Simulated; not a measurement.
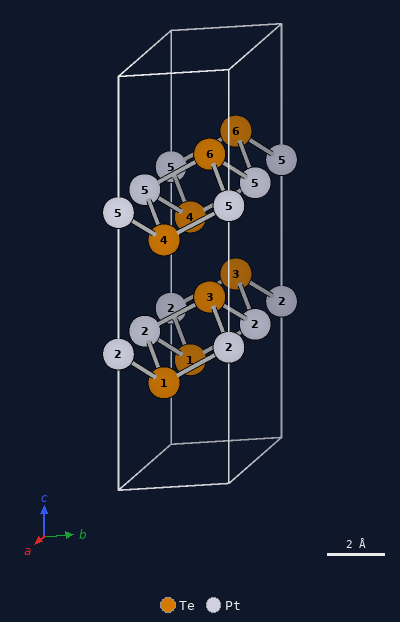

The structure (ball-and-stick view of the 2 × 1 repeat of the cell, with the vacuum cut short, seen slightly off an axis; atoms are numbered from 1 in the order of the input). Near neighbours in the crystal (not all of them lie inside the picture): Te has 3 Pt at 2.70 to 2.72 Å; Pt has 6 Te at 2.70 to 2.72 Å.

# PtTe₂: band-structure calculation (part 1 of 2)

System: PtTe₂ (slab, 6 atoms in the cell).
Method: DFT PBE+D3(BJ), spin-orbit coupling, plane waves, PAW.

The structure derives from an entry of the Crystallography Open Database. It belongs to a series of runs on one base structure; here: bands of the relaxed slab with spin-orbit coupling. Figures and captions count atoms from 1; the log counts them from 0 in places.

Log:
```
scf.n_extra_bands = 36 over 100 filled bands (N_el = 100.0): the run solves 136 bands
Engine: dft, aarch64-unknown-linux-gnu
Pseudopotentials: kind: paw_fr
Pseudopotential: Te, paw_fr, valence charge 16, recommended cutoff 420 eV (normal), Te.paw#standard-fr
Pseudopotential: Pt, paw_fr, valence charge 18, recommended cutoff 420 eV (normal), Pt.paw#standard-fr
Functional definition: PBE
  parameter kappa = 0.804
  parameter beta = 0.06672455060314922
  exchange = pbe_x(kappa = kappa, mu = beta*pi^2/3)
  correlation = pbe_c(beta = beta)
non-collinear run that drives no moment, with spin-orbit: no starting moment large enough to seed its density (crystal.atoms[].spin), no starting occupations that ask for one, no magnetisation constraint and no magnetic field, so the semilocal B_xc is pinned to zero
Crystal: 6 atoms, lattice volume = 324.553 Å³
Basis set: ecut = 420 eV, 6329 PW (Γ), exchange–correlation on 60×60×320 points (8 copies of the dense FFT grid, shifted against one another)
Bands: 136, of which v1, the nominal top of the filled ones, is band 100 counted from 1 (99 counted from 0)
Symmetry: 6 space group operations + 6 with time reversal
k-points: 12 of 81 (time reversal used)
Projection manifold: j_resolved (fully-relativistic pseudo-atomic orbitals)
Non-local potential: Te, projectors of the file, l = 0: 2, l = 1: 4, l = 2: 4, l = 3: 4
Non-local potential: Pt, projectors of the file, l = 0: 3, l = 1: 4, l = 2: 4, l = 3: 2
PAW form: soft (Blöchl's): semilocal exchange-correlation on the pseudo side does not see the compensation charge
PAW one-centre angular grid: Te, 590 points (default); XC on 64 Gauss nodes
PAW one-centre angular grid: Pt, 590 points (default); XC on 64 Gauss nodes
Initial density: superposition of atomic densities (neutral atoms: chi_scale 0, normalization atom)
Initial wavefunctions: pseudopotential atomic-orbital guess
Functional: x = pbe(κ = 0.804, μ = 0.2195149727645171), c = pbe(β = 0.06672455060314922)
SCF iter   1: F=—  HF=-53051.472409 eV  |F-HF|=—  |Δ(HF+E_count)|=         —  Δρ=3.88e-2  dr2=4.49e0  dr2_m=0.00e0 (ungated)  ethr=3.10e-3  |M|=0.00e0 ∫|m|=0.00e0 μB  |m|>n=0.0e0 m-floor=0.0e0 τ_xc=0.0e0  β_m=1.00  p=0.000 e·Å  D=4.52e-11 V/Å  ΔV_dip=-0.00 eV  dr2_dipole=1.15e-7  V_vac-E_F(+/−)=4.17/4.17 eV  ⟨swp⟩=8.8  Hψ=8913  notcnv=0  defer=188
efield: sawtooth ramp at fractional position 0.9800 (placed from the atoms, in the widest stretch of the axis that holds none; the zero of the levels goes with the place), width 0.0400; the density the first Hamiltonian is built on has a dipole p = 0.000 e·Å; the dipole correction subtracts the counter field D = 4.52e-11 V/Å, which shifts the + side's vacuum level by -0.00 eV against the − side's; the planar-averaged density in the ramp window peaks in size at 9.0e-6 e/Å³
preconditioner: auto → LDOS  [metal: Δε(μ)=0.059 eV  Ē_g=10.199 eV  σ=0.100 eV  W_gap=0.31  n_scr=70 (ndim 8)  ℏωp=13.7 eV  f_vac=0.512  D(μ)=2.96/eV (n_scr^D=8)  β→1.0]
spin=Noncollinear: LDOS preconditioning applied to the charge; magnetization (m_x, m_y, m_z) channels mix plain (no charge-response kernel on spin).
SCF iter   2: F=—  HF=-53050.919660 eV  |F-HF|=—  |Δ(HF+E_count)|=   5.53e-1  Δρ=1.72e-2  dr2=9.60e-1  dr2_m=0.00e0 (ungated)  ethr=3.10e-3  |M|=0.00e0 ∫|m|=0.00e0 μB  |m|>n=0.0e0 m-floor=0.0e0 τ_xc=0.0e0  β_m=0.85  p=0.000 e·Å  D=4.73e-5 V/Å  ΔV_dip=-0.00 eV  dr2_dipole=4.26e-7  V_vac-E_F(+/−)=4.17/4.17 eV  ⟨swp⟩=3.0  Hψ=3202  notcnv=0  defer=336
SCF iter   3: F=—  HF=-53050.695967 eV  |F-HF|=—  |Δ(HF+E_count)|=   2.24e-1  Δρ=3.77e-3  dr2=5.72e-2  dr2_m=0.00e0 (ungated)  ethr=9.60e-4  |M|=0.00e0 ∫|m|=0.00e0 μB  |m|>n=0.0e0 m-floor=0.0e0 τ_xc=0.0e0  β_m=0.75  p=0.000 e·Å  D=6.24e-6 V/Å  ΔV_dip=-0.00 eV  dr2_dipole=1.05e-8  V_vac-E_F(+/−)=4.20/4.20 eV  ⟨swp⟩=2.8  Hψ=2632  notcnv=0  defer=336
SCF iter   4: F=—  HF=-53050.680594 eV  |F-HF|=—  |Δ(HF+E_count)|=   1.54e-2  Δρ=9.21e-4  dr2=3.69e-3  dr2_m=0.00e0 (ungated)  ethr=5.72e-5  |M|=0.00e0 ∫|m|=0.00e0 μB  |m|>n=0.0e0 m-floor=0.0e0 τ_xc=0.0e0  β_m=0.66  p=0.000 e·Å  D=3.09e-7 V/Å  ΔV_dip=-0.00 eV  dr2_dipole=2.16e-10  V_vac-E_F(+/−)=4.18/4.18 eV  ⟨swp⟩=2.6  Hψ=2736  notcnv=0  defer=336
SCF iter   5: F=—  HF=-53050.679836 eV  |F-HF|=—  |Δ(HF+E_count)|=   7.59e-4  Δρ=1.67e-4  dr2=6.46e-5  dr2_m=0.00e0 (ungated)  ethr=3.69e-6  |M|=0.00e0 ∫|m|=0.00e0 μB  |m|>n=0.0e0 m-floor=0.0e0 τ_xc=0.0e0  β_m=0.75  p=-0.000 e·Å  D=-1.03e-6 V/Å  ΔV_dip=0.00 eV  dr2_dipole=5.84e-10  V_vac-E_F(+/−)=4.18/4.18 eV  ⟨swp⟩=2.4  Hψ=2333  notcnv=0  defer=336
SCF iter   6: F=—  HF=-53050.680035 eV  |F-HF|=—  |Δ(HF+E_count)|=   1.99e-4  Δρ=5.36e-5  dr2=1.95e-5  dr2_m=0.00e0 (ungated)  ethr=6.46e-8  |M|=0.00e0 ∫|m|=0.00e0 μB  |m|>n=0.0e0 m-floor=0.0e0 τ_xc=0.0e0  β_m=0.75  p=-0.000 e·Å  D=-3.60e-7 V/Å  ΔV_dip=0.00 eV  dr2_dipole=3.80e-10  V_vac-E_F(+/−)=4.17/4.17 eV  ⟨swp⟩=3.3  Hψ=2894  notcnv=0  defer=336
SCF iter   7: F=—  HF=-53050.680042 eV  |F-HF|=—  |Δ(HF+E_count)|=   7.00e-6  Δρ=1.87e-5  dr2=1.97e-6  dr2_m=0.00e0 (ungated)  ethr=1.95e-8  |M|=0.00e0 ∫|m|=0.00e0 μB  |m|>n=0.0e0 m-floor=0.0e0 τ_xc=0.0e0  β_m=0.81  p=-0.000 e·Å  D=-8.24e-8 V/Å  ΔV_dip=0.00 eV  dr2_dipole=2.48e-10  V_vac-E_F(+/−)=4.17/4.17 eV  ⟨swp⟩=2.0  Hψ=1777  notcnv=0  defer=336
SCF iter   8: F=—  HF=-53050.680044 eV  |F-HF|=—  |Δ(HF+E_count)|=   2.12e-6  Δρ=5.88e-6  dr2=3.06e-7  dr2_m=0.00e0 (ungated)  ethr=1.97e-9  |M|=0.00e0 ∫|m|=0.00e0 μB  |m|>n=0.0e0 m-floor=0.0e0 τ_xc=0.0e0  β_m=0.76  p=-0.000 e·Å  D=-4.67e-8 V/Å  ΔV_dip=0.00 eV  dr2_dipole=3.09e-11  V_vac-E_F(+/−)=4.17/4.17 eV  ⟨swp⟩=2.4  Hψ=2258  notcnv=0  defer=336
SCF iter   9: F=-53050.680044 eV  HF=-53050.680044 eV  |F-HF|=4.14e-9  |Δ(HF+E_count)|=   1.99e-7  Δρ=1.88e-6  dr2=2.23e-8  dr2_m=0.00e0 (ungated)  ethr=1.00e-10  |M|=0.00e0 ∫|m|=0.00e0 μB  |m|>n=0.0e0 m-floor=0.0e0 τ_xc=0.0e0  p=-0.000 e·Å  D=-3.21e-8 V/Å  ΔV_dip=0.00 eV  dr2_dipole=5.53e-12  V_vac-E_F(+/−)=4.17/4.17 eV  ⟨swp⟩=20.9  Hψ=13851  notcnv=0
SCF 1 converged in 9 iterations: F = -53050.680044 eV  dr2 = 2.23e-8
  greatest PAW one-centre occupation: 1.000 electrons in one spin orbital (limit 2), on the Pt atom at site 4 (counted from 0), in its partial waves of l = 0
NSCF: frozen V_eff on 37 k-points
efield: sawtooth ramp at fractional position 0.9800 (kept from the solve that this one continues, or follows in the run), width 0.0400; the density the first Hamiltonian is built on has a dipole p = -0.000 e·Å; the dipole correction subtracts the counter field D = -3.21e-8 V/Å, which shifts the + side's vacuum level by +0.00 eV against the − side's; the planar-averaged density in the ramp window peaks in size at 8.8e-6 e/Å³
WARN: The output density's exchange-correlation potential varies sharply where the density is thin. Do not read a vacuum level from v_tot or v_xc, or from such a field of the output density. On a cell that repeats whose density bears no net charge and no dipole along the vacuum's axis use v_es (v_loc + v_h of the components); under efield.dipole_correction with no amplitude use v_es + v_field, which holds any external_charges[].barrier, or the levels of the report's work_function block, which leave it out; under a non-zero efield.amplitude the vacuum is tilted and has no level; on a cell that repeats and bears such a dipole with no correction it is tilted too, and efield.dipole_correction with no amplitude gives each side of its ramp a level where efield: is served; in a cell that repeats whose density bears a net charge (total_charge, or a fill off its count) it is curved and has none; of a slab under crystal.periodic whose density bears no net charge use v_es, which has a level on each side, short of where the two are joined; of another it falls or rises all the way out and has none; of a slab beside external_charges read slab_vacuum_level instead, which it has where they leave it neutral. The grid or the basis barely resolves most such structure, and the values can differ between equally converged runs; as a rule a tighter scf.convergence.dr2_threshold does not remove it. Where the density itself ripples (under the LDA too) a higher basis.ecutwfc lessens it. The files hold the spikes' plane waves up to the density's cutoff. Files: v_tot_of_output_density and the like, and their columns of v_z.tsv (output.write_potential); v_xc_of_output_density and the like, and their columns of v_comp_z.tsv (output.write_potential_components). Measured: with its Gaussian average of σ = 0.25 Å subtracted twice, the exchange-correlation potential is over 0.1 eV at 346 of the grid points where the equally averaged density (valence and model cores) is under 1e-3 e/Å³, and 0.349 eV at the most among them, at an averaged density of 2.6e-8 e/Å³. The input density's (outcome.potential() and, of a run that writes arrays, v_tot and v_xc) is over 0.1 eV, so measured, at 3 points of its own thin density, 0.108 eV at the most. See output.write_potential in the manual, Limitations
SCF converged after 9 iterations
Magnetization: |M| = 0.0000 μB,  M = (+0.0000, +0.0000, +0.0000) μB
Absolute magnetization: 0.0000 μB (∫|m|)
  site 0: m = (+0.0000, +0.0000, +0.0000) μB, |m| = 0.0000 μB  (R = 1.12 Å)
  site 1: m = (+0.0000, +0.0000, +0.0000) μB, |m| = 0.0000 μB  (R = 1.11 Å)
  site 2: m = (+0.0000, +0.0000, +0.0000) μB, |m| = 0.0000 μB  (R = 1.11 Å)
  site 3: m = (+0.0000, +0.0000, +0.0000) μB, |m| = 0.0000 μB  (R = 1.11 Å)
  site 4: m = (+0.0000, +0.0000, +0.0000) μB, |m| = 0.0000 μB  (R = 1.11 Å)
  site 5: m = (+0.0000, +0.0000, +0.0000) μB, |m| = 0.0000 μB  (R = 1.12 Å)
Free energy (F): -53050.680044 eV
Harris-Foulkes:  -53050.680044 eV  (|F-HF|=4.14e-9)
Internal energy: -53050.662806 eV  (E = F + TS)
E sigma→0 (E₀):  -53050.671425 eV
Entropy (-TS):   -0.017239 eV (-2.873 meV/atom)
Fermi energy:    4.018745 eV
Dipole field:    D = 0.000002 V/Å  (p = 0.000004 e·Å, saw-weighted, corrected)
Work function:   Φ+ = 4.1730 eV   Φ− = 4.1731 eV
Levels:          The Fermi level and band energies are counted from a zero that moves with the ramp; work functions are not
--- Per-component energies (eV) ---
  E_band       = -2391.459762
  E_kinetic    = 2000.400779
  E_local      = -88266.034565  (includes V_loc(G=0)·N_el)
  E_nonlocal   = -865.043023
  E_hartree    = 43926.849641
  E_xc         = -1022.905105
  E_vxc        = -1024.959458  (∫ρ·V_xc dr)
  E_paw        = -37622.974817  (= ΣΔE_a)
  E_vpaw       = -2089.496045  (= ΣTr[D̂ρ^β])
  E_aug_tail   = -0.000355  (compensation charges beyond the density's cutoff)
  E_efield     = 0.000000  (sawtooth field / dipole correction)
  E_vefield    = 0.000000  (∫n·V_field dr)
  E_ewald      = 28801.703493
  E_disp       = -2.658854  (pairwise vdW)
  E_smearing   = -0.017239  (= −TS)
  E_closure    = -0.000000  (closes the sum)
  Σ components = -53050.680044   (vs F -53050.680044, Δ=0.00e0)
--- Forces (eV/Å), atoms counted from 1 ---
  atom   1  Te    -0.00000000    -0.00000000    -0.02961477
  atom   2  Pt    -0.00000000    -0.00000000    -0.00909538
  atom   3  Te     0.00000000    -0.00000000     0.01041344
  atom   4  Te    -0.00000000     0.00000000    -0.01040641
  atom   5  Pt     0.00000000     0.00000000     0.00909351
  atom   6  Te     0.00000000     0.00000000     0.02960954
  max |Σ_I F_I| component: 7.28e-8 eV/Å
--- Band table (eV; the first three rows and the last of 12) ---
```

The PBE+D3(BJ) single point with spin-orbit coupling behind this (6 atoms in its input) took 11 min of wall time on 2 threads of Arm Neoverse V1, with a peak memory of 2.6 GiB. Launch command: `dft run input.yaml --threads 2 --pin off --max-ram 5632MiB --backend cpu --events-out ev --progress --plain --runs-dir out`. The host was shared, so the time is rough. The program was a development build.
